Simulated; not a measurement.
System: C (space group Fd-3m).

Calculation: plane-wave DFT, no spin polarisation; energies at scaled volumes of the given cell, shape and fractions fixed, counted from the fit's minimum, third-order Birch-Murnaghan fit. All runs: no spin polarisation.

- k mesh: 13×13×13
- occupations: Fermi–Dirac
- smearing width: 0.05 eV
- potentials: built-in PAW

Settings that differ: r2SCAN: density cutoff 2000 eV, wave cutoff 500 eV; LDA: density cutoff 1680 eV, wave cutoff 420 eV.

Predict the pressure against volume, with one curve for each functional. The cases: r2SCAN; LDA.

The fitted equilibrium volumes, smallest first, are LDA 5.507, r2SCAN 5.641 Å³/atom. The fitted bulk moduli, smallest first, are r2SCAN 450.6, LDA 466.8 GPa. For r2SCAN, the pressure falls from 28.20 GPa at volume 5.3315 Å³/atom to −25.53 GPa at 6.0122 Å³/atom, and changes sign near 5.64 Å³/atom. For LDA, the pressure falls from 15.99 GPa at volume 5.3315 Å³/atom to −34.92 GPa at 6.0122 Å³/atom, and changes sign near 5.51 Å³/atom.

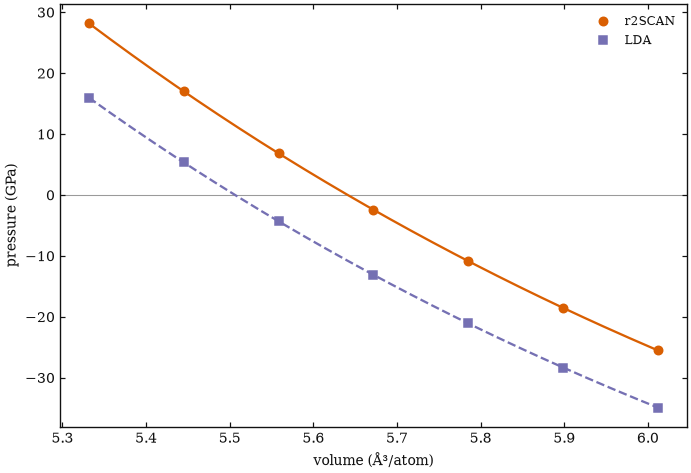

Time and hardware: 16 timed runs behind this (inputs of 2 atoms) took 0.63 to 9.7 s of wall time each (median 1.3 s), on 2 threads of Arm Neoverse N1. Among them: LDA single point (7 runs), 0.63 to 0.87 s each; r2SCAN equation of state, 9.7 s. Each time covers all that its run computed. The hosts were shared, so the times are rough. The program was a development build.
